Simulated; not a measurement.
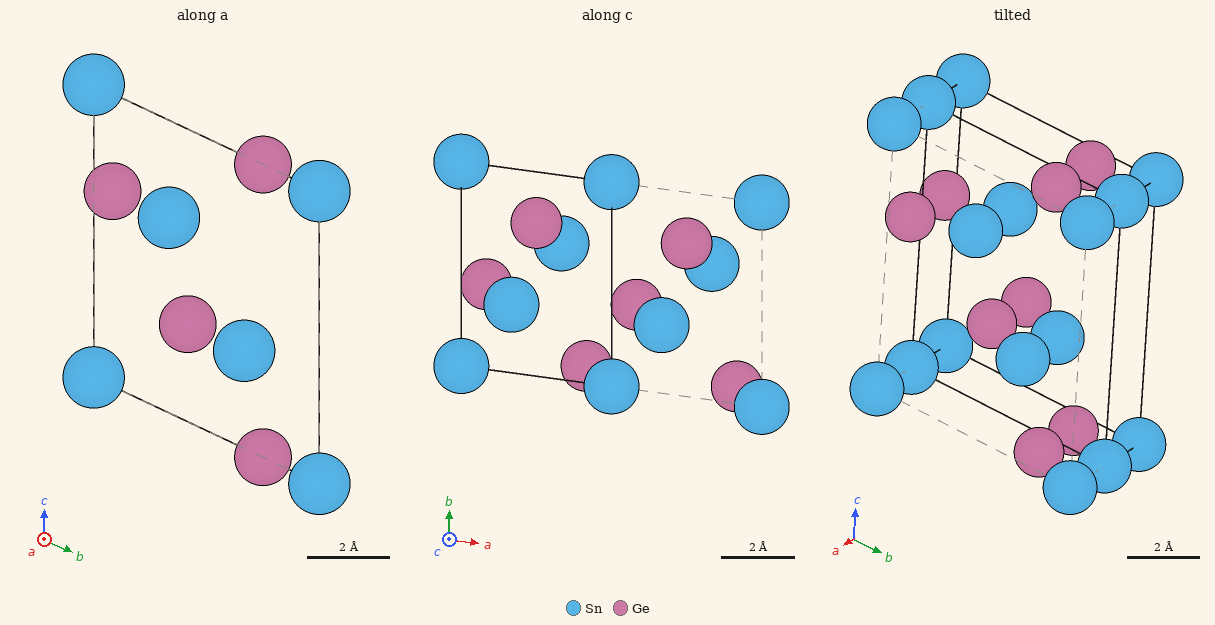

Crystal structure, spheres-only style, seen along the a axis, along the c axis and slightly off an axis. Solid lines give the unit cell, repeated here 2×1×1 times. Cell: a = 4.338 Å, b = 6.132 Å, c = 7.512 Å, α = 114.09°, β = 106.78°, γ = 90.00°.

Summary of the structure:

The solid is SnGe. Within 0.01 Å the space group is F-43m (No. 216), face-centred cubic: zinc blende (sphalerite type). One cell contains 3 Sn, 3 Ge, 6 atoms in all. Sn is coordinated by four Ge in a tetrahedral arrangement at about 2.7 Å. About every Ge there are four Sn in a tetrahedral arrangement at about 2.7 Å.

The initial geometry was a structure listed in the Materials Project, with elements exchanged, so it need not be a known form of the compound. The final geometry of a relaxation with DFT r2SCAN, scalar-relativistic, plane waves, PAW is shown.

The r2SCAN cell relaxation behind this (6 atoms in its input) needed 3.4 min (wall time) on one thread of AMD EPYC 9R45 (Zen 5), with a peak memory of 1.7 GiB. The host was shared, and the program was a development build.
